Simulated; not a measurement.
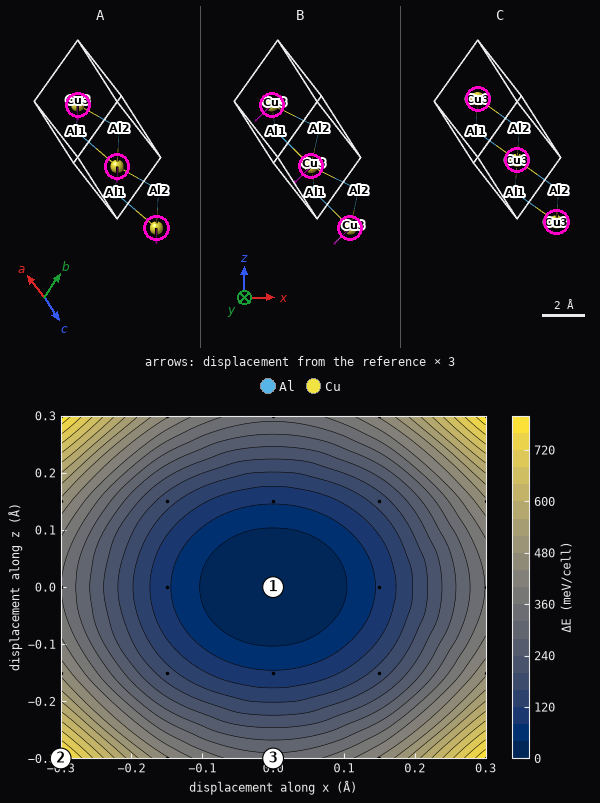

A crystal of Al$_{2}$Cu (Fm-3m): Cu3 (one in each cell of 3 atoms) is moved over the plane of the Cartesian directions x and z, all else fixed. The map is interpolated between the computed points (dots). The frames are shuffled; each belongs to one numbered point. A ball-and-stick model of the cell of the calculation, repeated 1 × 1 × 2 with one cell outlined, seen nearly along the normal of the scanned plane. The ringed atoms are those of the scanned coordinates. Purple arrows: displacements from the reference.

Computed with DFT PBEsol, scalar-relativistic, plane waves, PAW. Settings: plane-wave cutoff 420 eV; k-point mesh 16 × 16 × 16; occupations gaussian; smearing width 0.15 eV; no spin polarisation. Energies (free energies at the smearing named) are counted from the relaxed crystal.

**Which frame belongs to which numbered point?**

Point 1 is frame C, at (0.00, 0.00) and 0 meV/cell; 2 is frame B, at (−0.30, −0.30) and 796 meV/cell; 3 is frame A, at (0.00, −0.30) and 337 meV/cell. In pairs of (displacement along x (Å); displacement along z (Å)): the lowest computed point lies at (0.00, 0.00) (0 meV/cell), the highest at (−0.30, −0.30), (0.30, 0.30), (0.30, −0.30), (−0.30, 0.30) (796 meV/cell).  Over the ranges scanned the energy rises by about as much along both axes.

Run times: 9 of the runs behind this (PBEsol single point; inputs of 3 atoms) took 5.9 to 32 s of wall time each (median 23 s), on 1 to 2 threads of AMD EPYC 9R45 (Zen 5) or Arm Neoverse V2. Launch command of the longest: `dft run input.yaml --threads 2 --pin off --max-ram 5120MiB --backend cpu --events-out ev --progress --plain --runs-dir out`. The hosts were shared with other jobs. The program was a development build.
